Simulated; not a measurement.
The coordinates of a crystal:

```xyz
3
Lattice="4.0180 0.0000 0.0000 -2.0090 3.4797 0.0000 0.0000 0.0000 5.2120" Properties=species:S:1:pos:R:3 pbc="T T T"
Te    0.0000    2.3198    1.3030
Te    2.0090    1.1599    3.9090
Pt    0.0000    0.0000    0.0000
```

Q: Characterise the structure given above.

A: The solid is Te$_{2}$Pt. It is primitive hexagonal, space group P-3m1 (No. 164). The structure is of the kind named cadmium iodide (CdI₂, 1T) type. In the cell are 2 Te, 1 Pt, which makes 1 formula unit. The polyhedra are PtTe6 octahedra; they share edges. The Te atoms are each bonded to three Pt in a trigonal pyramidal arrangement at 2.66 Å. Pt is coordinated by six Te in a distorted octahedral arrangement at 2.66 Å. The contacts within bonding distance build Te2Pt layers parallel to (001).

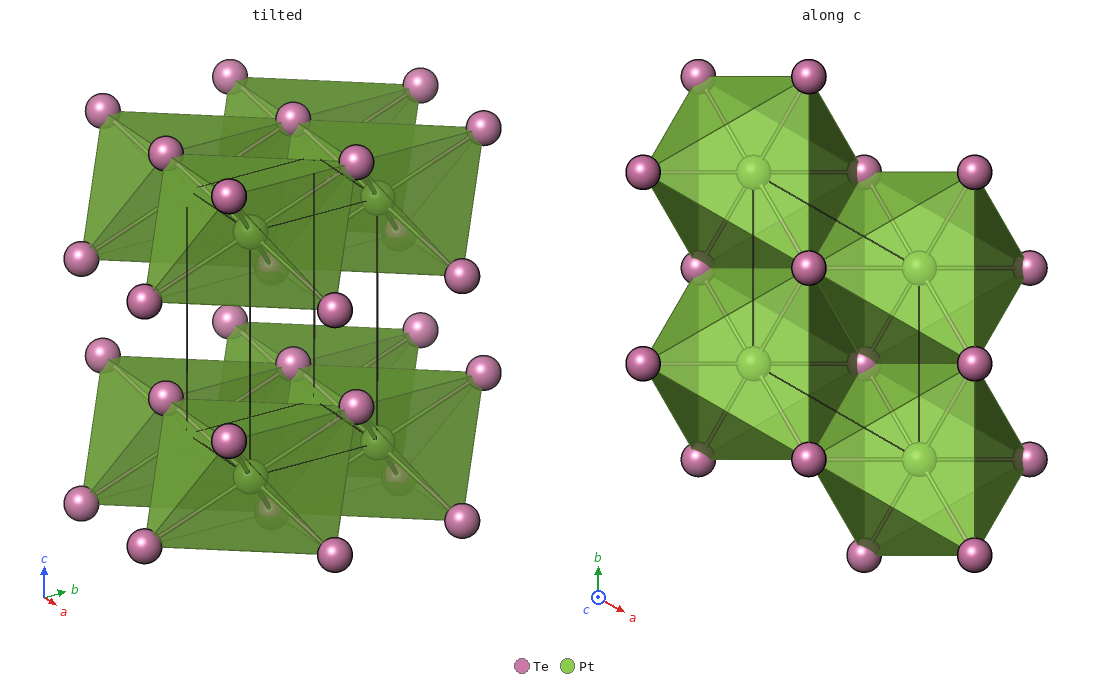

Polyhedral representation of a periodic structure, projected slightly off an axis and along the c axis. One conventional unit cell is framed, with atoms on its boundary repeated. Some atoms of the next cells are drawn as well.

Provenance: a structure as deposited in the Crystallography Open Database. Earlier steps of the study may have refined or changed the cell and positions. The program was used for an electronic-structure calculation on it.

At this level of theory the cell isn't at rest (compressed, at 8 GPa and forces up to 0.9 eV/Å), so its distances can differ from those at equilibrium, the more so the softer the solid.

Cost: the PBE single point behind this (3 atoms in its input) took 2.9 s of wall time on 4 threads of Intel Xeon Platinum 8259CL (Skylake/Cascade Lake), with a peak memory of 0.54 GiB. The command was `dft run input.yaml --threads 4 --pin off --max-ram 9216MiB --backend cpu --events-out ev --progress --plain --runs-dir out`. The host was shared with other jobs. The program was a development build.
